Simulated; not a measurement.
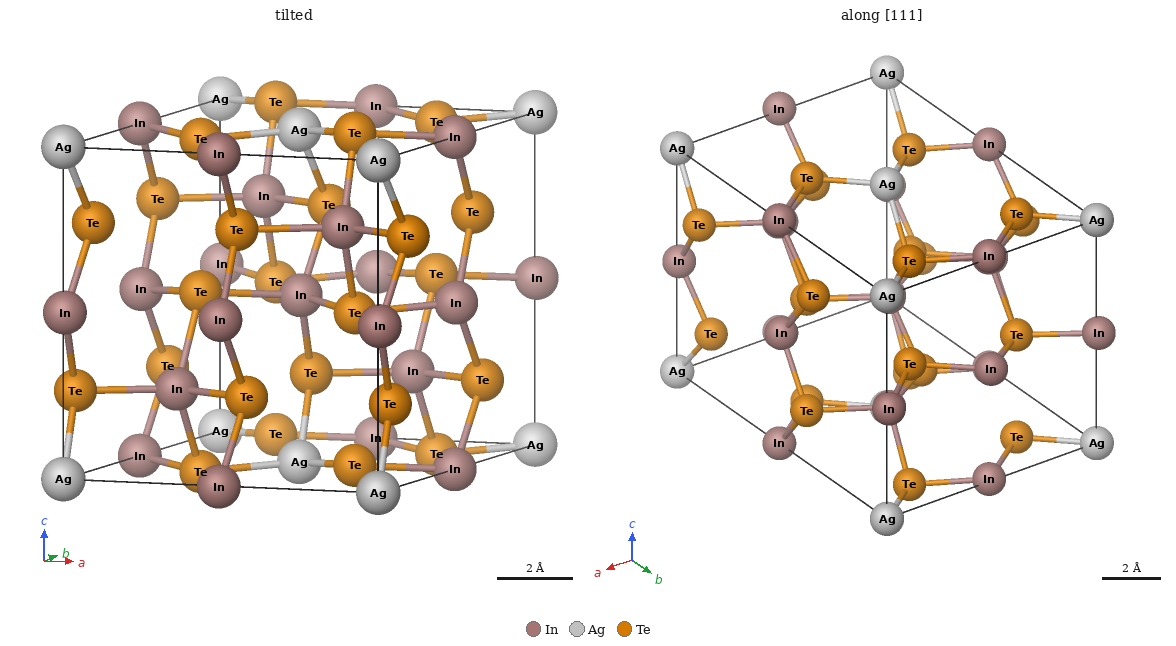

Ball-and-stick representation of a periodic structure, projected slightly off an axis and along [111]. The outline marks the conventional unit cell. Cell: a = 8.961 Å, b = 12.576 Å, c = 8.965 Å, α = 90.00°, β = 90.24°, γ = 90.00°.

Caption:

The stoichiometry is In5AgTe8. It belongs to space group C2 (No. 5) and has a base-centred monoclinic lattice. The cell has 28 atoms, namely 10 In, 2 Ag, 16 Te. Each In atom has four Te in a distorted tetrahedral arrangement at about 2.8 to 2.9 Å around it. Ag is linked to four Te in a tetrahedral arrangement at about 2.8 Å. Taking every contact within bonding distance, one finds Te 3. The bonds build a three-dimensional framework.

Provenance: a structure listed in the Materials Project. Earlier steps of the study may have refined or changed the cell and positions. An electronic-structure calculation with the program was run on it.

Run time: a run of the calculation behind this (14 atoms in its input) took 2.4 min on one thread of Intel Xeon 6975P-C (Granite Rapids). The host was shared with other jobs. The program was a development build.
